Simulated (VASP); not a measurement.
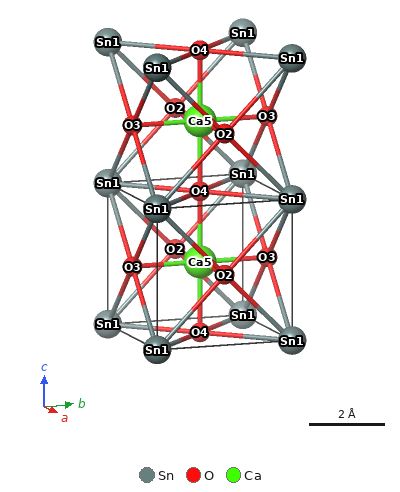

*The starting structure (ball-and-stick view of the cell of the calculation, repeated 1 × 1 × 2, seen slightly off an axis; atoms are numbered from 1 in the order of the input).*

# Run report: CaSnO₃, geometry relaxation (part 1 of 4)

The run: geometry relaxation of CaSnO₃ (5 atoms in the cell). Method and program: Kohn-Sham DFT of a periodic cell, PBE, VASP PAW PBE potentials, recommended, no spin polarisation (VASP 6.6.1).

The structure derives from an entry of the Crystallography Open Database. It belongs to a series of runs on one base structure; here: semilocal partner.

### OSZICAR
```
N       E                     dE             d eps       ncg     rms          rms(c)
DAV:   1     0.548843875077E+03    0.54884E+03   -0.23702E+04  1784   0.255E+03
DAV:   2     0.412700677841E+02   -0.50757E+03   -0.49675E+03  1913   0.636E+02
DAV:   3    -0.269659645563E+02   -0.68236E+02   -0.66294E+02  2053   0.201E+02
DAV:   4    -0.313977578102E+02   -0.44318E+01   -0.44154E+01  2823   0.475E+01
DAV:   5    -0.315297558734E+02   -0.13200E+00   -0.13196E+00  2464   0.688E+00    0.168E+01
RMM:   6    -0.224073907636E+02    0.91224E+01   -0.31398E+01  1987   0.341E+01    0.618E+00
RMM:   7    -0.220556839188E+02    0.35171E+00   -0.29535E+00  1989   0.126E+01    0.334E+00
RMM:   8    -0.221145950972E+02   -0.58911E-01   -0.20746E+00  1877   0.102E+01    0.218E+00
RMM:   9    -0.220256775085E+02    0.88918E-01   -0.17373E-01  2142   0.309E+00    0.131E+00
RMM:  10    -0.220031725486E+02    0.22505E-01   -0.83870E-02  2297   0.188E+00    0.692E-01
RMM:  11    -0.220102100587E+02   -0.70375E-02   -0.23004E-01  2382   0.250E+00    0.704E-01
RMM:  12    -0.219999647467E+02    0.10245E-01   -0.50377E-02  2243   0.154E+00    0.842E-02
RMM:  13    -0.220014807303E+02   -0.15160E-02   -0.16479E-02  2523   0.775E-01    0.139E-01
RMM:  14    -0.220022957507E+02   -0.81502E-03   -0.77914E-03  2850   0.468E-01    0.159E-01
RMM:  15    -0.220020276332E+02    0.26812E-03   -0.52162E-03  2383   0.455E-01    0.516E-02
RMM:  16    -0.220024373408E+02   -0.40971E-03   -0.46292E-03  2878   0.306E-01    0.265E-02
RMM:  17    -0.220026600444E+02   -0.22270E-03   -0.25909E-03  2868   0.234E-01    0.382E-02
RMM:  18    -0.220029218882E+02   -0.26184E-03   -0.29398E-03  2765   0.201E-01    0.503E-02
RMM:  19    -0.220030742238E+02   -0.15234E-03   -0.18277E-03  2469   0.178E-01    0.611E-02
RMM:  20    -0.220032341378E+02   -0.15991E-03   -0.18993E-03  2255   0.162E-01    0.685E-02
RMM:  21    -0.220033591670E+02   -0.12503E-03   -0.14701E-03  2497   0.155E-01    0.795E-02
RMM:  22    -0.220034600795E+02   -0.10091E-03   -0.13651E-03  2351   0.144E-01    0.781E-02
RMM:  23    -0.220035452685E+02   -0.85189E-04   -0.11480E-03  2235   0.133E-01    0.788E-02
RMM:  24    -0.220036416801E+02   -0.96412E-04   -0.11655E-03  1793   0.123E-01    0.836E-02
RMM:  25    -0.220037142466E+02   -0.72567E-04   -0.94734E-04  1711   0.115E-01    0.874E-02
RMM:  26    -0.220037976906E+02   -0.83444E-04   -0.10447E-03  1623   0.111E-01    0.897E-02
RMM:  27    -0.220038600339E+02   -0.62343E-04   -0.82637E-04  1557   0.107E-01    0.925E-02
RMM:  28    -0.220039518959E+02   -0.91862E-04   -0.10351E-03  2182   0.118E-01    0.102E-01
RMM:  29    -0.220040081295E+02   -0.56234E-04   -0.65343E-04  2169   0.106E-01    0.110E-01
RMM:  30    -0.220040796575E+02   -0.71528E-04   -0.86123E-04  1345   0.946E-02    0.115E-01
RMM:  31    -0.220041237430E+02   -0.44085E-04   -0.60283E-04  1285   0.896E-02    0.118E-01
RMM:  32    -0.220041734296E+02   -0.49687E-04   -0.66955E-04  1379   0.867E-02    0.119E-01
RMM:  33    -0.220042170685E+02   -0.43639E-04   -0.54929E-04  1806   0.930E-02    0.117E-01
RMM:  34    -0.220042628175E+02   -0.45749E-04   -0.57794E-04  1216   0.828E-02    0.118E-01
RMM:  35    -0.220043013570E+02   -0.38539E-04   -0.51541E-04  1276   0.792E-02    0.123E-01
RMM:  36    -0.220043329881E+02   -0.31631E-04   -0.46585E-04  1145   0.751E-02    0.123E-01
RMM:  37    -0.220043582575E+02   -0.25269E-04   -0.47304E-04  1353   0.771E-02    0.115E-01
RMM:  38    -0.220043567797E+02    0.14778E-05   -0.35577E-04  2188   0.865E-02    0.881E-02
RMM:  39    -0.220043721695E+02   -0.15390E-04   -0.45196E-04  2220   0.835E-02    0.672E-02
RMM:  40    -0.220043774833E+02   -0.53138E-05   -0.28004E-04  2142   0.791E-02    0.499E-02
RMM:  41    -0.220044055219E+02   -0.28039E-04   -0.46574E-04  2241   0.780E-02    0.357E-02
RMM:  42    -0.220044208485E+02   -0.15327E-04   -0.28015E-04  1951   0.701E-02    0.243E-02
RMM:  43    -0.220044522691E+02   -0.31421E-04   -0.41823E-04  1834   0.661E-02    0.161E-02
RMM:  44    -0.220044736773E+02   -0.21408E-04   -0.29834E-04  1565   0.620E-02    0.825E-03
RMM:  45    -0.220045000937E+02   -0.26416E-04   -0.34348E-04  1289   0.554E-02    0.450E-03
RMM:  46    -0.220045210906E+02   -0.20997E-04   -0.28414E-04  1199   0.521E-02    0.203E-03
RMM:  47    -0.220045396102E+02   -0.18520E-04   -0.26366E-04  1191   0.489E-02    0.874E-04
RMM:  48    -0.220045558468E+02   -0.16237E-04   -0.23112E-04  1101   0.465E-02    0.991E-04
RMM:  49    -0.220045715409E+02   -0.15694E-04   -0.22572E-04   993   0.436E-02    0.230E-03
RMM:  50    -0.220045838372E+02   -0.12296E-04   -0.18625E-04   992   0.429E-02    0.261E-03
RMM:  51    -0.220045972473E+02   -0.13410E-04   -0.19735E-04   838   0.405E-02    0.393E-03
RMM:  52    -0.220046084914E+02   -0.11244E-04   -0.17236E-04   831   0.395E-02    0.471E-03
RMM:  53    -0.220046203200E+02   -0.11829E-04   -0.17840E-04   779   0.377E-02    0.592E-03
RMM:  54    -0.220046295434E+02   -0.92233E-05   -0.14860E-04   739   0.363E-02    0.643E-03
RMM:  55    -0.220046402952E+02   -0.10752E-04   -0.16373E-04   718   0.352E-02    0.748E-03
RMM:  56    -0.220046477647E+02   -0.74695E-05   -0.12861E-04   805   0.345E-02    0.776E-03
RMM:  57    -0.220046577095E+02   -0.99448E-05   -0.15169E-04   774   0.332E-02    0.840E-03
RMM:  58    -0.220046643373E+02   -0.66278E-05   -0.11703E-04   802   0.331E-02    0.840E-03
RMM:  59    -0.220046735249E+02   -0.91876E-05   -0.14149E-04   674   0.315E-02    0.926E-03
RMM:  60    -0.220046795981E+02   -0.60731E-05   -0.10893E-04   678   0.311E-02    0.940E-03
RMM:  61    -0.220046881143E+02   -0.85162E-05   -0.13263E-04   589   0.304E-02    0.107E-02
RMM:  62    -0.220046937398E+02   -0.56255E-05   -0.10247E-04   536   0.299E-02    0.111E-02
RMM:  63    -0.220047016315E+02   -0.78917E-05   -0.12461E-04   544   0.295E-02    0.119E-02
RMM:  64    -0.220047067925E+02   -0.51610E-05   -0.96245E-05   542   0.293E-02    0.122E-02
RMM:  65    -0.220047141734E+02   -0.73809E-05   -0.11735E-04   518   0.284E-02    0.131E-02
RMM:  66    -0.220047190343E+02   -0.48609E-05   -0.91157E-05   752   0.282E-02    0.137E-02
RMM:  67    -0.220047258888E+02   -0.68544E-05   -0.11038E-04   547   0.274E-02    0.146E-02
RMM:  68    -0.220047303832E+02   -0.44944E-05   -0.85697E-05   510   0.268E-02    0.149E-02
RMM:  69    -0.220047368314E+02   -0.64482E-05   -0.10459E-04   531   0.267E-02    0.156E-02
RMM:  70    -0.220047410138E+02   -0.41824E-05   -0.81034E-05   530   0.264E-02    0.159E-02
RMM:  71    -0.220047471345E+02   -0.61207E-05   -0.99255E-05   615   0.260E-02    0.175E-02
RMM:  72    -0.220047510375E+02   -0.39030E-05   -0.76735E-05   477   0.251E-02    0.177E-02
RMM:  73    -0.220047567416E+02   -0.57041E-05   -0.94186E-05   472   0.248E-02    0.184E-02
RMM:  74    -0.220047603945E+02   -0.36529E-05   -0.72818E-05   502   0.246E-02    0.187E-02
RMM:  75    -0.220047657784E+02   -0.53839E-05   -0.89612E-05   472   0.240E-02    0.194E-02
RMM:  76    -0.220047691785E+02   -0.34001E-05   -0.68921E-05   557   0.240E-02    0.200E-02
RMM:  77    -0.220047742583E+02   -0.50798E-05   -0.85394E-05   472   0.234E-02    0.205E-02
RMM:  78    -0.220047774476E+02   -0.31893E-05   -0.65612E-05   459   0.229E-02    0.207E-02
RMM:  79    -0.220047822270E+02   -0.47794E-05   -0.81208E-05   454   0.226E-02    0.212E-02
RMM:  80    -0.220047852330E+02   -0.30061E-05   -0.62663E-05   481   0.226E-02    0.215E-02
RMM:  81    -0.220047897299E+02   -0.44969E-05   -0.77441E-05   464   0.218E-02    0.218E-02
RMM:  82    -0.220047925597E+02   -0.28298E-05   -0.59732E-05   457   0.217E-02    0.220E-02
RMM:  83    -0.220047968465E+02   -0.42867E-05   -0.74031E-05   469   0.214E-02    0.226E-02
RMM:  84    -0.220047995040E+02   -0.26575E-05   -0.57055E-05   447   0.210E-02    0.228E-02
RMM:  85    -0.220048035344E+02   -0.40304E-05   -0.70670E-05   479   0.211E-02    0.233E-02
RMM:  86    -0.220048061179E+02   -0.25835E-05   -0.55088E-05   480   0.208E-02    0.238E-02
RMM:  87    -0.220048099274E+02   -0.38096E-05   -0.67323E-05   453   0.201E-02    0.243E-02
RMM:  88    -0.220048123050E+02   -0.23775E-05   -0.52519E-05   465   0.201E-02    0.244E-02
RMM:  89    -0.220048159127E+02   -0.36077E-05   -0.64441E-05   466   0.198E-02    0.248E-02
RMM:  90    -0.220048181612E+02   -0.22485E-05   -0.50478E-05   486   0.199E-02    0.248E-02
RMM:  91    -0.220048215229E+02   -0.33617E-05   -0.61549E-05   784   0.197E-02    0.249E-02
RMM:  92    -0.220048236857E+02   -0.21628E-05   -0.48608E-05   478   0.189E-02    0.250E-02
RMM:  93    -0.220048269331E+02   -0.32474E-05   -0.59219E-05   443   0.187E-02    0.254E-02
RMM:  94    -0.220048289860E+02   -0.20529E-05   -0.46735E-05   474   0.189E-02    0.256E-02
RMM:  95    -0.220048321001E+02   -0.31141E-05   -0.57069E-05   432   0.181E-02    0.261E-02
RMM:  96    -0.220048337799E+02   -0.16798E-05   -0.44474E-05   843   0.187E-02    0.244E-02
RMM:  97    -0.220048364812E+02   -0.27013E-05   -0.54889E-05   861   0.190E-02    0.226E-02
RMM:  98    -0.220048379625E+02   -0.14814E-05   -0.42128E-05   906   0.187E-02    0.205E-02
RMM:  99    -0.220048404982E+02   -0.25356E-05   -0.53363E-05  1004   0.197E-02    0.173E-02
RMM: 100    -0.220048418416E+02   -0.13434E-05   -0.39757E-05   963   0.195E-02
   1 F= -.22004842E+02 E0= -.21936011E+02  d E =-.220048E+02
       N       E                     dE             d eps       ncg     rms          rms(c)
DAV:   1    -0.764417055343E+02   -0.54437E+02   -0.18640E+03  2064   0.679E+02    0.453E+01
RMM:   2    -0.311575992454E+02    0.45284E+02   -0.12993E+02  2046   0.110E+02    0.189E+01
RMM:   3    -0.250852944261E+02    0.60723E+01   -0.84639E+01  2044   0.774E+01    0.582E+00
RMM:   4    -0.250870223841E+02   -0.17280E-02   -0.14529E+01  2001   0.288E+01    0.523E+00
RMM:   5    -0.244172538497E+02    0.66977E+00   -0.39456E+00  2169   0.188E+01    0.141E+00
RMM:   6    -0.245036685436E+02   -0.86415E-01   -0.12281E+00  2505   0.865E+00    0.153E+00
RMM:   7    -0.244590465822E+02    0.44622E-01   -0.50001E-01  2187   0.577E+00    0.848E-01
RMM:   8    -0.244522305637E+02    0.68160E-02   -0.82940E-02  2393   0.253E+00    0.624E-01
RMM:   9    -0.244464220712E+02    0.58085E-02   -0.77084E-02  2395   0.195E+00    0.906E-02
RMM:  10    -0.244493306219E+02   -0.29086E-02   -0.31726E-02  2615   0.115E+00    0.645E-02
RMM:  11    -0.244511586540E+02   -0.18280E-02   -0.21037E-02  2864   0.719E-01    0.531E-02
RMM:  12    -0.244528592332E+02   -0.17006E-02   -0.18974E-02  2944   0.536E-01    0.572E-02
RMM:  13    -0.244540381154E+02   -0.11789E-02   -0.14151E-02  2816   0.429E-01    0.465E-02
RMM:  14    -0.244552521431E+02   -0.12140E-02   -0.14051E-02  2637   0.420E-01    0.532E-02
RMM:  15    -0.244559104305E+02   -0.65829E-03   -0.86379E-03  2704   0.347E-01    0.473E-02
RMM:  16    -0.244568422017E+02   -0.93177E-03   -0.11219E-02  2655   0.301E-01    0.120E-02
RMM:  17    -0.244573237156E+02   -0.48151E-03   -0.63701E-03  2557   0.251E-01    0.116E-02
RMM:  18    -0.244577856958E+02   -0.46198E-03   -0.59680E-03  2411   0.228E-01    0.110E-02
RMM:  19    -0.244581854379E+02   -0.39974E-03   -0.53271E-03  2501   0.212E-01    0.173E-02
RMM:  20    -0.244585751764E+02   -0.38974E-03   -0.51132E-03  2440   0.196E-01    0.234E-02
RMM:  21    -0.244588941533E+02   -0.31898E-03   -0.43974E-03  2215   0.176E-01    0.208E-02
RMM:  22    -0.244591698589E+02   -0.27571E-03   -0.38789E-03  1972   0.164E-01    0.178E-02
RMM:  23    -0.244594462168E+02   -0.27636E-03   -0.38491E-03  1911   0.152E-01    0.195E-02
RMM:  24    -0.244596788778E+02   -0.23266E-03   -0.33453E-03  1709   0.143E-01    0.234E-02
RMM:  25    -0.244599235828E+02   -0.24470E-03   -0.34634E-03  1809   0.137E-01    0.203E-02
RMM:  26    -0.244601211334E+02   -0.19755E-03   -0.29222E-03  1605   0.128E-01    0.214E-02
RMM:  27    -0.244603509812E+02   -0.22985E-03   -0.32307E-03  1703   0.123E-01    0.187E-02
RMM:  28    -0.244605267571E+02   -0.17578E-03   -0.26405E-03  1586   0.116E-01    0.168E-02
RMM:  29    -0.244607439999E+02   -0.21724E-03   -0.30351E-03  1616   0.113E-01    0.134E-02
RMM:  30    -0.244609028511E+02   -0.15885E-03   -0.24100E-03  1521   0.107E-01    0.866E-03
RMM:  31    -0.244611054448E+02   -0.20259E-03   -0.28189E-03  1433   0.102E-01    0.697E-03
RMM:  32    -0.244612548234E+02   -0.14938E-03   -0.22489E-03  1483   0.973E-02    0.413E-03
RMM:  33    -0.244614382544E+02   -0.18343E-03   -0.25638E-03  1411   0.926E-02    0.356E-03
RMM:  34    -0.244615782364E+02   -0.13998E-03   -0.20959E-03  1358   0.893E-02    0.179E-03
RMM:  35    -0.244617504151E+02   -0.17218E-03   -0.23964E-03  1315   0.853E-02    0.161E-03
RMM:  36    -0.244618810341E+02   -0.13062E-03   -0.19482E-03  1303   0.820E-02    0.207E-03
RMM:  37    -0.244620434646E+02   -0.16243E-03   -0.22477E-03  1255   0.783E-02    0.371E-03
RMM:  38    -0.244621630861E+02   -0.11962E-03   -0.17913E-03  1228   0.754E-02    0.443E-03
RMM:  39    -0.244623138731E+02   -0.15079E-03   -0.20832E-03  1093   0.723E-02    0.676E-03
RMM:  40    -0.244624253253E+02   -0.11145E-03   -0.16637E-03  1074   0.695E-02    0.789E-03
RMM:  41    -0.244625644583E+02   -0.13913E-03   -0.19234E-03  1009   0.671E-02    0.100E-02
RMM:  42    -0.244626680153E+02   -0.10356E-03   -0.15430E-03   995   0.653E-02    0.115E-02
RMM:  43    -0.244627973038E+02   -0.12929E-03   -0.17851E-03   918   0.632E-02    0.135E-02
RMM:  44    -0.244628935452E+02   -0.96241E-04   -0.14319E-03   888   0.611E-02    0.149E-02
RMM:  45    -0.244630135511E+02   -0.12001E-03   -0.16554E-03   807   0.591E-02    0.168E-02
RMM:  46    -0.244631029166E+02   -0.89366E-04   -0.13268E-03   835   0.574E-02    0.181E-02
RMM:  47    -0.244632140755E+02   -0.11116E-03   -0.15282E-03   985   0.557E-02    0.211E-02
RMM:  48    -0.244632973342E+02   -0.83259E-04   -0.12311E-03   812   0.540E-02    0.227E-02
RMM:  49    -0.244633998445E+02   -0.10251E-03   -0.14117E-03   751   0.526E-02    0.248E-02
RMM:  50    -0.244634770814E+02   -0.77237E-04   -0.11414E-03   770   0.514E-02    0.261E-02
RMM:  51    -0.244635715919E+02   -0.94511E-04   -0.13028E-03   745   0.503E-02    0.278E-02
RMM:  52    -0.244636437113E+02   -0.72119E-04   -0.10583E-03  1000   0.492E-02    0.298E-02
RMM:  53    -0.244637311503E+02   -0.87439E-04   -0.12036E-03   790   0.473E-02    0.316E-02
RMM:  54    -0.244637977304E+02   -0.66580E-04   -0.97984E-04   683   0.464E-02    0.327E-02
RMM:  55    -0.244638785255E+02   -0.80795E-04   -0.11134E-03   757   0.460E-02    0.342E-02
RMM:  56    -0.244639401404E+02   -0.61615E-04   -0.90567E-04   672   0.442E-02    0.353E-02
RMM:  57    -0.244640156619E+02   -0.75521E-04   -0.10291E-03  1011   0.435E-02    0.383E-02
RMM:  58    -0.244640724676E+02   -0.56806E-04   -0.83748E-04   696   0.422E-02    0.387E-02
RMM:  59    -0.244641417296E+02   -0.69262E-04   -0.95092E-04   670   0.412E-02    0.402E-02
RMM:  60    -0.244641944790E+02   -0.52749E-04   -0.77374E-04   652   0.401E-02    0.410E-02
RMM:  61    -0.244642585141E+02   -0.64035E-04   -0.87815E-04   658   0.394E-02    0.424E-02
RMM:  62    -0.244643074791E+02   -0.48965E-04   -0.71629E-04   770   0.389E-02    0.433E-02
RMM:  63    -0.244643665685E+02   -0.59089E-04   -0.81152E-04   735   0.374E-02    0.444E-02
RMM:  64    -0.244644119405E+02   -0.45372E-04   -0.66379E-04   644   0.368E-02    0.454E-02
RMM:  65    -0.244644667944E+02   -0.54854E-04   -0.75345E-04   659   0.363E-02    0.467E-02
RMM:  66    -0.244645083997E+02   -0.41605E-04   -0.61389E-04   616   0.354E-02    0.477E-02
RMM:  67    -0.244645587041E+02   -0.50304E-04   -0.68873E-04   664   0.338E-02    0.485E-02
RMM:  68    -0.244645973343E+02   -0.38630E-04   -0.56215E-04   630   0.336E-02    0.494E-02
RMM:  69    -0.244646437937E+02   -0.46459E-04   -0.63469E-04   618   0.324E-02    0.506E-02
RMM:  70    -0.244646794430E+02   -0.35649E-04   -0.51809E-04   646   0.320E-02    0.514E-02
RMM:  71    -0.244647223549E+02   -0.42912E-04   -0.58507E-04   624   0.313E-02    0.526E-02
RMM:  72    -0.244647559054E+02   -0.33551E-04   -0.47814E-04   816   0.310E-02    0.546E-02
RMM:  73    -0.244647954466E+02   -0.39541E-04   -0.53902E-04   645   0.299E-02    0.557E-02
RMM:  74    -0.244648257334E+02   -0.30287E-04   -0.43972E-04   616   0.291E-02    0.564E-02
RMM:  75    -0.244648621575E+02   -0.36424E-04   -0.49616E-04   643   0.289E-02    0.574E-02
RMM:  76    -0.244648900958E+02   -0.27938E-04   -0.40477E-04   622   0.282E-02    0.581E-02
RMM:  77    -0.244649235178E+02   -0.33422E-04   -0.45663E-04   573   0.274E-02    0.588E-02
RMM:  78    -0.244649494632E+02   -0.25945E-04   -0.37268E-04   640   0.273E-02    0.598E-02
RMM:  79    -0.244649803156E+02   -0.30852E-04   -0.42032E-04   568   0.262E-02    0.606E-02
RMM:  80    -0.244650040610E+02   -0.23745E-04   -0.34276E-04   604   0.258E-02    0.614E-02
RMM:  81    -0.244650325341E+02   -0.28473E-04   -0.38761E-04   594   0.258E-02    0.622E-02
RMM:  82    -0.244650520983E+02   -0.19564E-04   -0.31491E-04   993   0.264E-02    0.592E-02
RMM:  83    -0.244650773303E+02   -0.25232E-04   -0.35609E-04   936   0.253E-02    0.589E-02
RMM:  84    -0.244650958063E+02   -0.18476E-04   -0.28690E-04   997   0.246E-02    0.572E-02
RMM:  85    -0.244651186713E+02   -0.22865E-04   -0.32572E-04  1077   0.244E-02    0.563E-02
RMM:  86    -0.244651356590E+02   -0.16988E-04   -0.26315E-04   987   0.236E-02    0.547E-02
RMM:  87    -0.244651537688E+02   -0.18110E-04   -0.29906E-04  1070   0.264E-02    0.482E-02
```

Run time: the PBE cell relaxation behind this (5 atoms in its input) took 4.8 min of wall time on one MPI rank of Intel Xeon 6975P-C (Granite Rapids). Command: `mpirun -np 1 vasp_std > vasp.out`. The host was shared with other jobs, which can slow a run.
